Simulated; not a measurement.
**Single-point calculation, with input and output: InGa₁₅O₂₄ (part 1 of 2)**

The run: single-point calculation of InGa₁₅O₂₄ (defect cell, 40 atoms in the cell). Method and program: DFT PBE, scalar-relativistic, plane waves, PAW, spin-polarised.

The structure derives from a Materials Project entry.

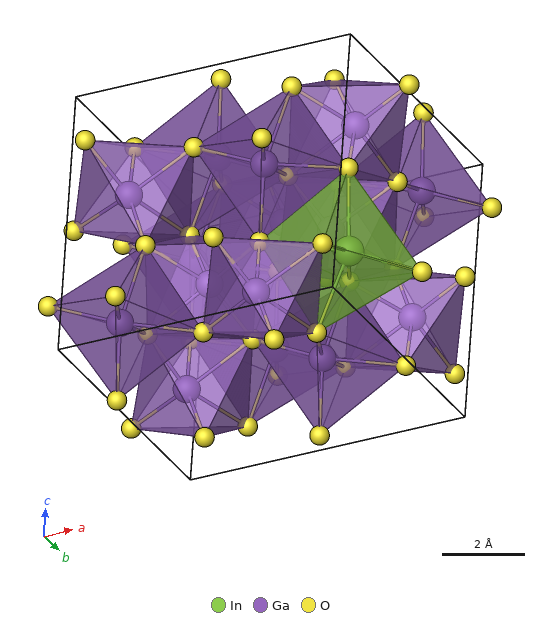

Fig. 1: The structure (polyhedral view of the cell of the calculation, seen at an oblique angle; polyhedra are completed across the faces of the cell).

The input:
```yaml
crystal:
  lattice:
    - [-4.997398, -2.885249, 4.48355]
    - [4.997398, -2.885249, 4.48355]
    - [0.0, 5.770499, 4.48355]
  atoms:
    - { symbol: In, position: [0.8614193088, 0.3617341253, 0.3621265378] }
    - { symbol: Ga, position: [0.3562428259, 0.8561433529, 0.3571113044] }
    - { symbol: Ga, position: [0.3558678314, 0.356871576, 0.8568994762] }
    - { symbol: Ga, position: [0.8564488427, 0.8565106725, 0.8564923636] }
    - { symbol: Ga, position: [0.6429316806, 0.1432324121, 0.14354083] }
    - { symbol: Ga, position: [0.1471631015, 0.6483993948, 0.1413860301] }
    - { symbol: Ga, position: [0.1481413872, 0.1410176548, 0.647920818] }
    - { symbol: Ga, position: [0.6406660154, 0.6474797046, 0.6487185517] }
    - { symbol: Ga, position: [0.1483906964, 0.1413194296, 0.1419439015] }
    - { symbol: Ga, position: [0.6412229602, 0.6485944544, 0.1416008611] }
    - { symbol: Ga, position: [0.6409465146, 0.1415501173, 0.648973119] }
    - { symbol: Ga, position: [0.1435294292, 0.6438459296, 0.6441717877] }
    - { symbol: Ga, position: [0.3564944173, 0.3568069787, 0.3550129366] }
    - { symbol: Ga, position: [0.8542853142, 0.8567988464, 0.3570705831] }
    - { symbol: Ga, position: [0.8564761747, 0.3546470151, 0.8571521701] }
    - { symbol: Ga, position: [0.3546116545, 0.8548882224, 0.8553183553] }
    - { symbol: O, position: [0.7415605856, 0.4042152621, 0.0916082972] }
    - { symbol: O, position: [0.2508837436, 0.8994428161, 0.0977505599] }
    - { symbol: O, position: [0.2472451144, 0.4008367079, 0.5972023794] }
    - { symbol: O, position: [0.750054384, 0.9034088752, 0.6007274431] }
    - { symbol: O, position: [0.9039591517, 0.0912591771, 0.2422444066] }
    - { symbol: O, position: [0.4030607777, 0.6004601581, 0.2507575611] }
    - { symbol: O, position: [0.3990980706, 0.0973766801, 0.7516110367] }
    - { symbol: O, position: [0.9005061921, 0.5968078842, 0.7477877305] }
    - { symbol: O, position: [0.5909410253, 0.2418708569, 0.4045988608] }
    - { symbol: O, position: [0.0964847411, 0.7475559073, 0.401179318] }
    - { symbol: O, position: [0.1001270808, 0.2504616674, 0.9037829059] }
    - { symbol: O, position: [0.5970924723, 0.7512060065, 0.8997524773] }
    - { symbol: O, position: [0.2452323602, 0.0968239134, 0.4016219054] }
    - { symbol: O, position: [0.7378099575, 0.6167704108, 0.4035630733] }
    - { symbol: O, position: [0.7467837477, 0.0960036857, 0.9041262513] }
    - { symbol: O, position: [0.2513438734, 0.5988215251, 0.8995333614] }
    - { symbol: O, position: [0.4034966441, 0.2471109591, 0.0963371126] }
    - { symbol: O, position: [0.9009388149, 0.7454870171, 0.0971406352] }
    - { symbol: O, position: [0.9029794865, 0.2381619032, 0.6171260946] }
    - { symbol: O, position: [0.3988515635, 0.7517189873, 0.5991093383] }
    - { symbol: O, position: [0.1164640336, 0.4032694934, 0.238583886] }
    - { symbol: O, position: [0.5957188486, 0.9037980263, 0.2473592592] }
    - { symbol: O, position: [0.5965214167, 0.4012475131, 0.7458593155] }
    - { symbol: O, position: [0.0984068087, 0.8991988125, 0.7520433441] }
magnetization:
  spin_polarized: true
basis:
  ecutwfc: 420
  fft_grid_basis: typed
kpoints:
  mp_grid: { grid: [3, 3, 3] }
hamiltonian:
  xc: pbe
  pseudopotentials: { kind: paw }
scf:
  occupations: { method: gaussian, width: 0.05 }
  n_extra_bands: 15
output:
  forces: true
  stress: false
  eigenvalues: true
  bader: false
  write_density: false
  volumetric_format: npy
  populations: true
  band_densities: [{ e_range: [-1.99, -1.38] }, { e_range: [1.38, 1.99] }]
  dos:
    e_range: [-30, 8]
    de: 0.02
    method: { smearing: { sigma: 0.03, scheme: gaussian } }
    projected: { site_lists: { Ga: [Ga], In: [In], O: [O] } }
checkpoint:
  read: start.run
  write: ck
  compress: false
  write_wavefunctions: false
  write_every: 100000
```

Machine: 4 threads of Arm Neoverse N1, 98 GiB of memory available, shared host.

Launched with:
```bash
dft run input.yaml --threads 4 --pin off --max-ram 10240MiB --backend cpu --events-out ev --progress --plain --runs-dir out
```

What the program printed:
```
Warning: checkpoint.read: spin seed differs: saved 0334eb581ce6…, current 742932df1470…; the loaded state replaces the seed-built initial guess (but the starting_ns of a DFT+U solve that opens without the state's occupation matrices), so the run may converge into the producing seed's basin, or, where the symmetry group that follows from this deck's starting moments and starting_ns does not hold the saved magnetisation, lose that magnetisation at its first build. Where atoms have moved since the state was saved, this difference can also decide whether moments are moved with them. A self-consistent run of this deck without the state starts from its starting moments and, under a DFT+U term, its starting_ns
scf.n_extra_bands = 15 over 176 filled bands (N_el = 352.0): the run solves 191 bands
Engine: dft, aarch64-unknown-linux-gnu
Pseudopotentials: kind: paw
Pseudopotential: In, paw, valence charge 13, recommended cutoff 420 eV (normal), In.paw
Pseudopotential: Ga, paw, valence charge 13, recommended cutoff 420 eV (normal), Ga.paw
Pseudopotential: O, paw, valence charge 6, recommended cutoff 420 eV (normal), O.paw
Functional definition: PBE
  parameter kappa = 0.804
  parameter beta = 0.06672455060314922
  exchange = pbe_x(kappa = kappa, mu = beta*pi^2/3)
  correlation = pbe_c(beta = beta)
Crystal: 40 atoms, lattice volume = 387.883 Å³
Basis set: ecut = 420 eV, 7599 PW (Γ), exchange–correlation on 100×100×100 points (8 copies of the dense FFT grid, shifted against one another)
Bands: 191, of which v1, the nominal top of the filled ones, is band 176 counted from 1 (175 counted from 0)
Symmetry: 1 space group operations
Space group: P1 (ITA 1), of the structure as read, at distance tolerance 7.3e-5 Å
k-points: 14 of 27 (time reversal used)
Non-local potential: In, projectors of the file, l = 0: 2, l = 1: 2, l = 2: 2, l = 3: 2
Non-local potential: Ga, projectors of the file, l = 0: 2, l = 1: 2, l = 2: 3, l = 3: 1
Non-local potential: O, projectors of the file, l = 0: 2, l = 1: 2, l = 2: 1
PAW form: soft (Blöchl's): semilocal exchange-correlation on the pseudo side does not see the compensation charge
PAW one-centre angular grid: In, 590 points (default); XC on 64 Gauss nodes
PAW one-centre angular grid: Ga, 590 points (default); XC on 64 Gauss nodes
PAW one-centre angular grid: O, 110 points (default); XC on 64 Gauss nodes
Initial density: read from a saved state, or passed on in memory by an earlier SCF of this step, an earlier step, the calling program or the single point that the run made first
Stability of the state it starts from, as read at its close in the collinear treatment: not read negative (Ritz values of 1 − χ₀K, real part plus size of imaginary part, from 0.77 to 0.83, by its mixing steps under no symmetry); its run was given moments
Initial wavefunctions: pseudopotential atomic-orbital guess
Functional: x = pbe(κ = 0.804, μ = 0.2195149727645171), c = pbe(β = 0.06672455060314922)
iter 1 solved again at ethr=1.42e-8 eV; its pass at ethr=3.10e-3 eV (dr2=4.98e-5 eV) is discarded
SCF iter   1: F=—  HF=-75972.176611 eV  |F-HF|=—  |Δ(HF+E_count)|=         —  Δρ=2.66e-6 (↑2.66e-6 ↓2.64e-6)  dr2=9.63e-8  dr2_m=2.60e-11  M=0.000 μB ∫|m|=0.000 μB  β_m=0.30  ethr=1.42e-8  ⟨swp⟩=4.0  Hψ=36672  notcnv=0
preconditioner: auto → Resta (q_TF=auto, 2.685 Å⁻¹)  ε∞=6.0  [insulator: Δε(μ)=2.785 eV  Ē_g=15.814 eV  σ=0.050 eV  W_gap=1.00  n_scr=134 (ndim 8)  ℏωp=35.4 eV  f_vac=0.015  D(μ)=0.00/eV (n_scr^D=0)  ε∞_Penn≈6.0]
spin=Collinear: Resta preconditioning applied to the charge; magnetization (m = ρ↑ − ρ↓) channel mixes plain (no charge-response kernel on spin).
SCF iter   2: F=-75972.176611 eV  HF=-75972.176611 eV  |F-HF|=1.63e-8  |Δ(HF+E_count)|=   4.18e-8  Δρ=1.32e-6 (↑1.32e-6 ↓1.31e-6)  dr2=3.23e-8  dr2_m=1.59e-11  M=0.000 μB ∫|m|=0.000 μB  ethr=2.74e-11  ⟨swp⟩=7.1  Hψ=21992  notcnv=0
SCF 1 converged in 2 iterations: F = -75972.176611 eV  dr2 = 3.23e-8
  greatest PAW one-centre occupation: 0.998 electrons in one spin orbital (limit 2), on the Ga atom at site 6 (counted from 0), in its partial waves of l = 2
NSCF: frozen V_eff on 14 k-points
SCF converged after 2 iterations
Magnetization: 0.0000 μB (176.0000 up, 176.0000 down)
Absolute magnetization: 0.0000 μB (∫|ρ↑−ρ↓|, with the PAW one-centre terms)
Spin contamination: 0.0000 ħ² per cell (⟨S²⟩ above its minimum at these occupations)
Per-site moments (μB) at R_I (Å): [(3.511258799028674e-8, 0.8453901459495524), (1.6545688423107e-8, 0.7905100278963044), (1.6425097228855972e-8, 0.7904918504930635), (1.662880998245657e-8, 0.7904717964288156), (1.8863445001520515e-8, 0.78575229295099), (2.1174731752480767e-8, 0.7859655061607682), (2.1518368212207994e-8, 0.7860499997702857), (2.0937470888340747e-8, 0.7859920865362827), (2.2242026558828657e-8, 0.7883967296636617), (2.2328133059508517e-8, 0.7883307232510173), (2.2180319246752473e-8, 0.7882957428060785), (2.3020680540162643e-8, 0.7952524651340636), (2.93174315426676e-8, 0.7855683461633628), (2.936433063431298e-8, 0.785540507738635), (2.9594858111605073e-8, 0.7855591097299411), (5.2110031733579e-9, 0.7921868377149145), (-1.6765483969143816e-7, 0.7855591097299411), (1.389998810149003e-8, 0.7892431556067429), (-1.2790625337078227e-7, 0.7952669569807793), (-1.4104506123763167e-7, 0.7882957428060785), (-1.6939411137406065e-7, 0.785540507738635), (-1.4311123037455316e-7, 0.7883307232510173), (1.4523595065343036e-8, 0.7892939893613076), (-1.2563315856458098e-7, 0.7952524651340636), (-1.6408618432329676e-7, 0.7855683461633628), (-1.2424704208196543e-7, 0.7952638537795563), (-1.4289768716286402e-7, 0.7883967296636617), (1.1462381408975396e-8, 0.789242052494109), (-1.2820800700088597e-7, 0.7948075023347514), (-3.706425344673759e-7, 0.7859920865362827), (-6.931881971154315e-8, 0.78575229295099), (-7.323334607327244e-8, 0.7904918504930635), (-6.841013759397894e-8, 0.7858179382226071), (-1.263971377419671e-7, 0.7947218029843108), (-3.7923185021647735e-7, 0.7860499997702857), (-7.3525524685625e-8, 0.7905100278963044), (-3.7275903442012114e-7, 0.7859655061607682), (-6.812109744761791e-8, 0.7857627767854006), (-1.2466605686464658e-7, 0.7946847308106584), (-7.525256683627325e-8, 0.7904717964288156)]
Free energy (F): -75972.176611 eV
Harris-Foulkes:  -75972.176611 eV  (|F-HF|=1.63e-8)
Internal energy: -75972.176611 eV  (E = F + TS)
E sigma→0 (E₀):  -75972.176611 eV
Fermi energy:    10.857550 eV
--- Per-component energies (eV) ---
  E_band       = 135.101258
  E_kinetic    = 6239.350539
  E_local      = -33272.214057  (includes V_loc(G=0)·N_el)
  E_nonlocal   = 8036.729077
  E_hartree    = 14977.854065
  E_xc         = -3004.426373
  E_vxc        = -3214.895675  (∫ρ·V_xc dr)
  E_paw        = -37950.465080  (= ΣΔE_a)
  E_vpaw       = -7609.631903  (= ΣTr[D̂ρ^β])
  E_aug_tail   = 0.058467  (compensation charges beyond the density's cutoff)
  E_ewald      = -30999.063249
  E_smearing   = -0.000000  (= −TS)
  E_closure    = 0.000000  (closes the sum)
  Σ components = -75972.176611   (vs F -75972.176611, Δ=0.00e0)
--- Forces (eV/Å), atoms counted from 1 ---
  atom   1  In    -0.00173543    -0.00087499    -0.00630886
  atom   2  Ga     0.00261057     0.00430270    -0.00242887
  atom   3  Ga     0.00285492     0.00175226    -0.00965843
  atom   4  Ga    -0.00260754    -0.00781957    -0.00433402
  atom   5  Ga    -0.00028120     0.00085456    -0.00713807
  atom   6  Ga     0.00584940     0.01041179     0.00062942
  atom   7  Ga     0.00873416    -0.00924626    -0.00565441
  atom   8  Ga    -0.00989236    -0.00574994     0.00259857
  atom   9  Ga     0.00469976     0.00997164    -0.00286163
  atom  10  Ga    -0.00836228    -0.00309565     0.00476263
  atom  11  Ga     0.00362345    -0.00343607     0.00268946
  atom  12  Ga     0.00426804    -0.00151279    -0.00602805
  atom  13  Ga     0.00473304    -0.00043849     0.00720698
  atom  14  Ga    -0.00243648     0.00838796     0.01243344
  atom  15  Ga    -0.00787102    -0.00755842     0.00678492
  atom  16  Ga     0.00526860    -0.00361694    -0.01631120
  atom  17  O     -0.00254876    -0.00099583     0.00436108
  atom  18  O     -0.00446676    -0.00749566    -0.00001044
  atom  19  O     -0.00126601     0.00199725     0.00472529
  atom  20  O      0.00264025     0.00634042     0.00002470
  atom  21  O      0.00329182     0.00065093     0.00272963
  atom  22  O     -0.00111567    -0.00591922    -0.00080974
  atom  23  O     -0.00632474     0.00497847     0.00106754
  atom  24  O      0.00425530     0.00302565     0.00511706
  atom  25  O      0.00325510    -0.00454061     0.00299307
  atom  26  O     -0.00312244    -0.00344392     0.00174816
  atom  27  O     -0.00602658     0.00181287     0.00089546
  atom  28  O      0.00731320     0.00318116    -0.00174585
  atom  29  O     -0.00931011    -0.00199565     0.00051060
  atom  30  O      0.00918881    -0.00129347     0.00005300
  atom  31  O     -0.00283013     0.00465009    -0.00434065
  atom  32  O      0.00125103     0.00262937     0.00438421
  atom  33  O     -0.00169842    -0.00397775    -0.00118237
  atom  34  O      0.00592506    -0.00563703    -0.00119132
  atom  35  O     -0.00288611     0.01155683     0.00129679
  atom  36  O     -0.00534171     0.00432136     0.00324419
  atom  37  O     -0.00665279    -0.00943640    -0.00003896
  atom  38  O      0.00722726     0.00341663    -0.00481197
  atom  39  O      0.00442715     0.00857002    -0.00054406
  atom  40  O     -0.00464039    -0.00472712     0.00513257
  max |Σ_I F_I| component: 1.01e-5 eV/Å
--- Band table (eV; the first three rows and the last of 28) ---
```

The run behind this (40 atoms in its input, 2 SCF iterations) took 6.9 min (wall time) on 4 threads of Arm Neoverse N1. The machine was shared, and the program was a development build.
